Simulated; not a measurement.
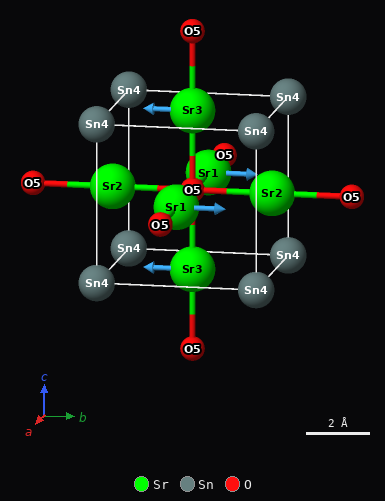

One vibrational mode of crystalline Sr$_{3}$SnO at the zone centre. Displacements are drawn as blue arrows; their common scale and sign are arbitrary. Style: ball-and-stick. Shown: the cell of the calculation, slightly off an axis.

All numbers below come from DFT PBE, scalar-relativistic, plane waves, PAW. Set-up: plane-wave cutoff 420 eV; k-point mesh 8 × 8 × 8; occupations fermi dirac; smearing width 0.15 eV; no spin polarisation.

The frequencies depend somewhat on the k-mesh and the smearing.

Give the symmetry, activity and frequency of this mode.

This is the T₂u mode (triply degenerate; one member of the set is drawn) at 2.55 THz, optical level 2 of 4, counted from below, silent by symmetry (neither infrared- nor Raman-active). The Sn and O atoms stay at rest; atoms of one kind move against one another, with no net shift of their sublattice; the O–Sr bond lengths don't change to first order, so for these it is a bending, tilting or sliding motion.

Timing: the PBE phonon run behind this needed 2.3 min on one thread of Intel Xeon 6975P-C (Granite Rapids), with a peak memory of 1.7 GiB. The host was shared, so the time is rough. The program was a development build.
